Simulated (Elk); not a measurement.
# A series of single points on AgI

System: AgI (4 atoms in the cell).
Method: Kohn-Sham DFT of a periodic cell, PBEsol, APW+lo converged, no spin polarisation (Elk 11.2.3 (patched build)).

The 7 runs differ only in the geometry, by an even scaling of the cell at fixed fractional positions. The structure derives from an entry of the Crystallography Open Database.

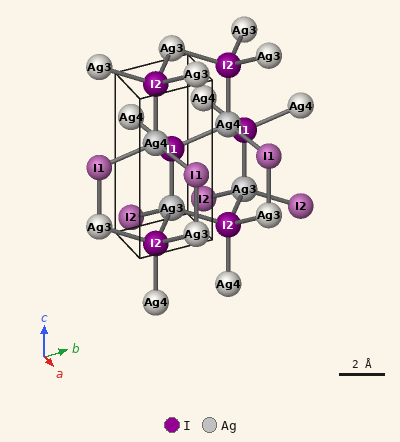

Figure 1. The structure of run 4 (ball-and-stick view of the cell of the calculation, repeated 1 × 2 × 1, seen slightly off an axis; neighbours outside the cell are drawn fainter; atoms are numbered from 1 in the order of the input). An atom can appear more than once, as a periodic image.

## Input of run 4
```
tasks
  0

xctype
  22

rgkmax
  10.0

gmaxvr
  20.0

lmaxapw
  10

lmaxo
  10

nrmtscf
  1.5

nxlo
  2

lorbcnd
  .true.

nempty
  8

epspot
  1e-06

epsengy
  1e-05

maxscl
  120

stype
  3

swidth
  0.001837466

tforce
  .true.

sppath
  './'

avec
  8.67384291203 0.00000000000 0.00000000000
  -4.33692145602 7.51176831031 0.00000000000
  0.00000000000 0.00000000000 14.21074045719

atoms
  2
  'I.in'
  2
  0.3333333333 0.6666666667 0.5000000000   0.000 0.000 0.000
  0.6666666667 0.3333333333 0.0000000000   0.000 0.000 0.000
  'Ag.in'
  2
  0.3333333333 0.6666666667 0.1300000000   0.000 0.000 0.000
  0.6666666667 0.3333333333 0.6300000000   0.000 0.000 0.000

ngridk
  7 7 4
```

Command:
```bash
OMP_NUM_THREADS=8 elk
```

Run 6 has the same physical settings and fractional positions; its lattice vectors (Å) are:
```
   4.650402    0.000000    0.000000
  -2.325201    4.027366    0.000000
   0.000000    0.000000    7.618959
```

## Results, with one run withheld

```csv
run,volume per atom (Å³),"free energy per atom, from the lowest run given (meV)",gap on the mesh (eV)
1,32.243,6.12,1.24
2,32.929,1.37,1.23
3,33.616,0.00,1.23
4,34.302,1.63,1.23
5,34.988,5.83,1.24
6,35.674,?,?
7,36.360,20.80,1.24
```

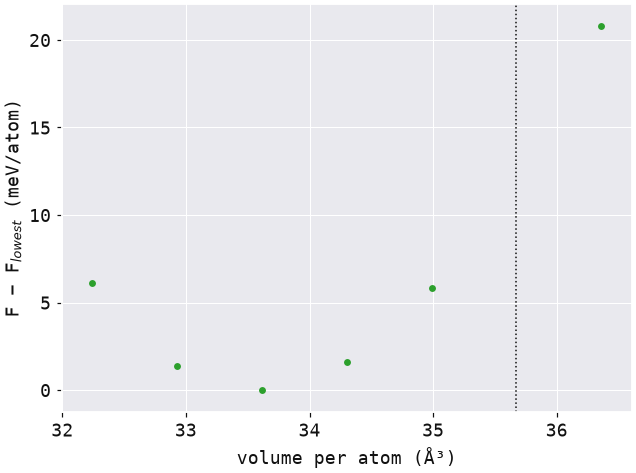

Figure 2. Free energy per atom of the runs given; the dotted line marks run 6.

Estimate the energy of run 6 from the others.

A cubic polynomial in V^(−2/3) (the Birch–Murnaghan form), fitted to the 6 runs given, misses them by at most 0.01 meV per atom. With x = V^(−2/3) − 0.09523 Å⁻², it reads F = 0.64538 − 1490.2 x + 8.5537e+05 x² + 6.7735e+06 x³ (meV per atom). At run 6 it gives 12.32 meV per atom, and the run itself gives 12.31. The fit has its minimum at 33.571 Å³ per atom, where V d²F/dV² gives 34.2 GPa. Cell shape and fractional positions are held, so this is the stiffness under even scaling; the relaxed bulk modulus wasn't computed.

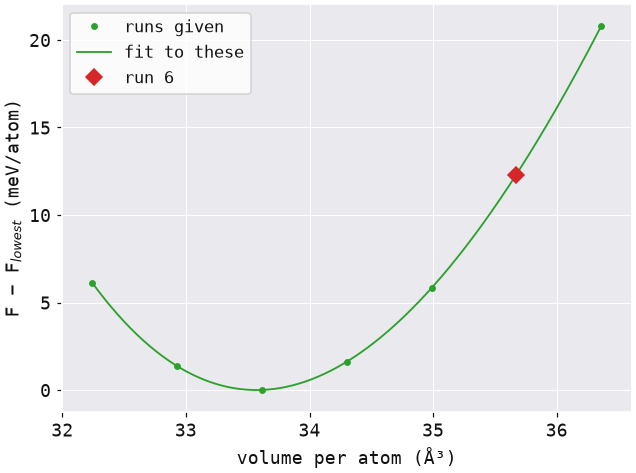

Figure 3. The fit and the withheld run.

## End of the output (run 6)
```
[...]
 total charge                :    200.0000000
 error                       :   0.9132021870E-03

┌──────────────────────────────┐
│ Self-consistent loop stopped │
└──────────────────────────────┘

Warning : core states of species 1 leak from the muffin-tin :   0.4600528642E-03

Wrote STATE.OUT

Warning : forces can be off the total's slope at a low rgkmax or by a GGA

Forces :
 species :    1 (I)
  atom :    1
   Hellmann-Feynman          :    -0.00000000    0.00000000   -0.00971258
   IBS                       :     0.00000000   -0.00000000    0.01102102
   total force               :     0.00000000   -0.00000000    0.00130844
   total magnitude           :     0.00130844
  atom :    2
   Hellmann-Feynman          :     0.00000000    0.00000000   -0.00971258
   IBS                       :    -0.00000000    0.00000000    0.01102102
   total force               :     0.00000000    0.00000000    0.00130844
   total magnitude           :     0.00130844
 species :    2 (Ag)
  atom :    1
   Hellmann-Feynman          :    -0.00000000   -0.00000000    0.04332352
   IBS                       :     0.00000000    0.00000000   -0.04463196
   total force               :    -0.00000000   -0.00000000   -0.00130844
   total magnitude           :     0.00130844
  atom :    2
   Hellmann-Feynman          :     0.00000000    0.00000000    0.04332352
   IBS                       :    -0.00000000   -0.00000000   -0.04463196
   total force               :    -0.00000000    0.00000000   -0.00130844
   total magnitude           :     0.00130844
```

Warnings of the run: core states of species 1 leak from the muffin-tin; forces can be off the total's slope: 2 to 8 per cent in diamond at rgkmax 7 and under, 4e-4 Ha/bohr in iron by PBE: check them with a larger rgkmax.

Cost: 7 timed runs behind this (PBEsol equation of state; inputs of 4 atoms) took 5.6 to 7.9 min of wall time each (median 7.2 min), on 8 threads of Arm Neoverse V1. The hosts were shared with other jobs.
